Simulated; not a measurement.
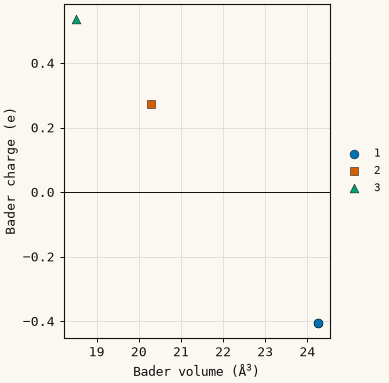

Bader charges of the atoms (positive: electrons lost), against the volumes of their basins.

The material is AgAsSe2, space group R-3m, 4 atoms in the cell.

DFT LDA, scalar-relativistic, plane waves, PAW, no spin polarisation, 12×12×12 k mesh, 420 eV cutoff, Gaussian smearing of 0.1 eV.

Q: Which number is which element?

A: 1 is Se; 2 is Ag; 3 is As. The Bader charges are As +0.54 e, Ag +0.27 e and Se −0.41 e.

The cell is at −6 GPa in this functional.

The LDA single point behind this (4 atoms in its input) needed 67 s of wall time on one thread of Intel Xeon 6975P-C (Granite Rapids). The host was shared, so the time is rough. The program was a development build.
